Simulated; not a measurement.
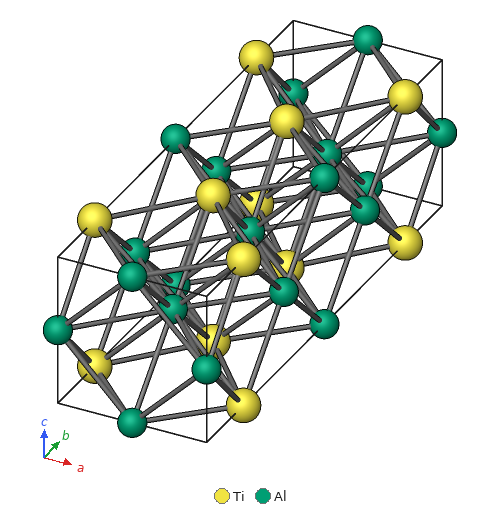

TiAl2, space group Cmmm (No. 65), a = 3.911 Å, b = 12.076 Å, c = 3.989 Å, α = 90.00°, β = 90.00°, γ = 90.00°

| site | Wyckoff | x | y | z |
| --- | --- | --- | --- | --- |
| Ti | 4i | 0.5000 | 0.6567 | 0.0000 |
| Al1 | 2b | 0.5000 | 0.0000 | 0.0000 |
| Al2 | 2d | 0.0000 | 0.0000 | 0.5000 |
| Al3 | 4j | 0.5000 | 0.8277 | 0.5000 |

Geometry: the structure of a calculation's input, shown in its standard cell.

> How is the cell volume shared among the sites in a plain Voronoi partition?

```
site  faces above 1 % of the sphere  volume (Å³)  solid angle by neighbour (%)
  Ti                             12        15.80                   Al 86 Ti 14
 Al1                             12        15.46                   Al 63 Ti 37
 Al2                             12        15.51                   Al 65 Ti 35
 Al3                             12        15.81                   Ti 50 Al 50
```

Weighted by multiplicity the volumes add up to the cell volume, 188.4 Å³.

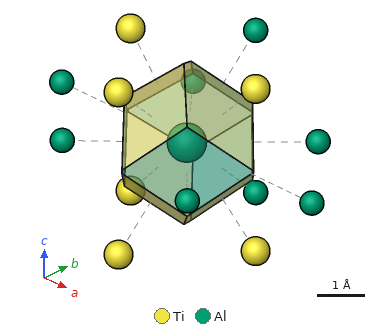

The computed Voronoi cell of Al3, with the neighbours that bound it.

The calculation behind this (6 atoms in its input) took 2.6 min (wall time) on 2 threads of Arm Neoverse N1, with a peak memory of 1.1 GiB. Command: `dft run input.yaml --threads 2 --pin off --max-ram 6144MiB --backend cpu --events-out ev --progress --plain --runs-dir out`. The host was shared with other jobs. The program was a development build.
